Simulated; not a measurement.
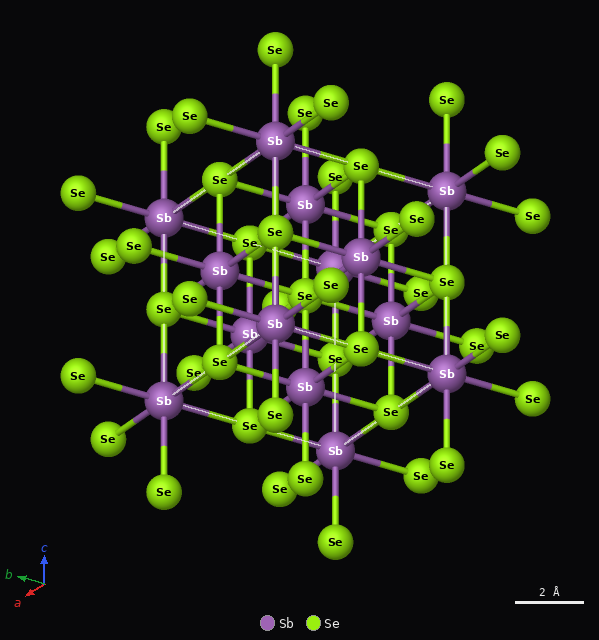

View from a general direction, drawn as a ball-and-stick model. The conventional unit cell is outlined; an atom on or near a face, edge or corner is repeated at each equivalent position. Some atoms of the next cells are drawn as well.

SbSe, space group Fm-3m (No. 225), a = 6.09 Å, b = 6.09 Å, c = 6.09 Å, α = 90.00°, β = 90.00°, γ = 90.00°.

Computational set-up: DFT PBEsol, scalar-relativistic, plane waves, PAW, plane waves to 420 eV, k-points about 0.15 Å⁻¹ apart, Gaussian smearing of 0.1 eV, no spin polarisation.

> Does it come out as a metal, or with a gap?

No gap: in this calculation bands cross the Fermi level.

> Give the pressure and its sign.

The computed pressure is -5.0 GPa (stretched: it would shrink).

Origin of the cell: a structure listed in the Materials Project, with elements exchanged, so it need not be a known form of the compound. The cell was then strained or its atoms displaced on purpose. It was run through an electronic-structure code as a DFT input.

At this level of theory the cell isn't at rest (stretched, at -5 GPa), so its distances can differ from those at equilibrium, the more so the softer the solid.

Run time: the PBEsol single point behind this (2 atoms in its input) took 7.2 s of wall time on one thread (processor not recorded). The command was `dft run input.yaml --threads 1 --pin off --max-ram 1331MiB --backend cpu --events-out ev --progress --plain --runs-dir out`. The program was a development build.
